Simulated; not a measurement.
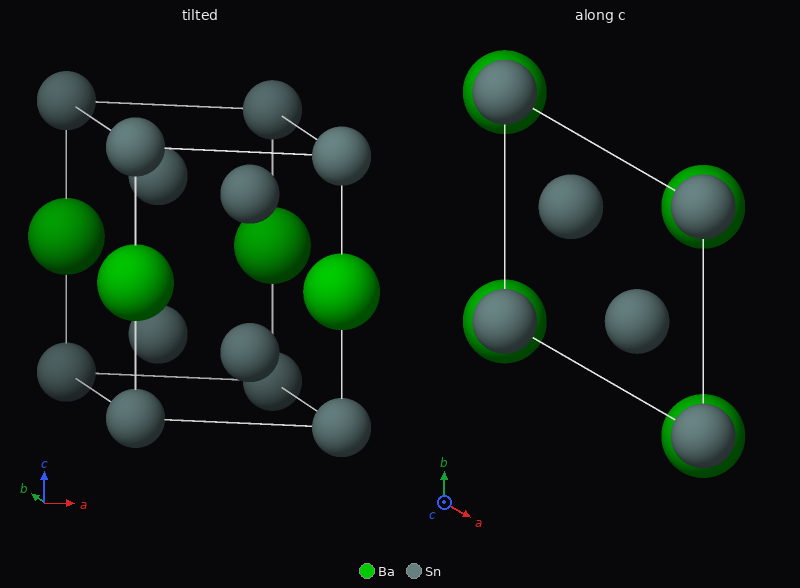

Drawn in the spheres-only manner and seen slightly off an axis and along the c axis. One conventional unit cell is framed, with atoms on its boundary repeated.

BaSn5, space group P6/mmm (No. 191), a = 5.436 Å, b = 5.436 Å, c = 7.235 Å, α = 90.00°, β = 90.00°, γ = 120.00°. The initial geometry was a structure listed in the Materials Project. Earlier steps of the study may have refined or changed the cell and positions. The program was used for an electronic-structure calculation on it.

This one geometry was computed with an electronic-structure code (DFT, plane waves, PAW) at four levels of theory: r2SCAN, PBE, PBE with spin-orbit coupling and PBEsol.

### Which level gives the highest pressure at this volume, and what does that say about its equilibrium volume?

Highest: PBE (0.0 GPa) and PBE with spin-orbit coupling (0.0 GPa), which points to the largest equilibrium volume. Lowest, with the smallest volume: PBEsol (-2.4 GPa). Levels within 0.5 GPa of each other can't be told apart.

### How does the band gap change with the level of theory?

All levels give a metal.

### Collect the results in a table.

| level | cutoff (eV) | k-mesh of the run's cell | gap (eV) | pressure (GPa) |
| --- | --- | --- | --- | --- |
| r2SCAN | 500 | 12×12×6 | metal | -1.0 |
| PBE | 420 | 12×12×6 | metal | 0.0 |
| PBE with spin-orbit coupling | 420 | 12×12×6 | metal | 0.0 |
| PBEsol | 420 | 12×12×6 | metal | -2.4 |

Gaps are taken on the k-mesh or band path of each run.

Wall times with 6 atoms in the input: PBEsol single point, 1.8 min; PBE single point, 1.8 min; r2SCAN single point, 3 min; PBE single point with spin-orbit coupling, 8.5 min. They ran on 2 threads of Arm Neoverse V1. Launch command: `dft run input.yaml --threads 2 --pin off --max-ram 5120MiB --backend cpu --events-out ev --progress --plain --runs-dir out`. This isn't a like-for-like benchmark. The hosts were shared, so the times are rough. The program was a development build.
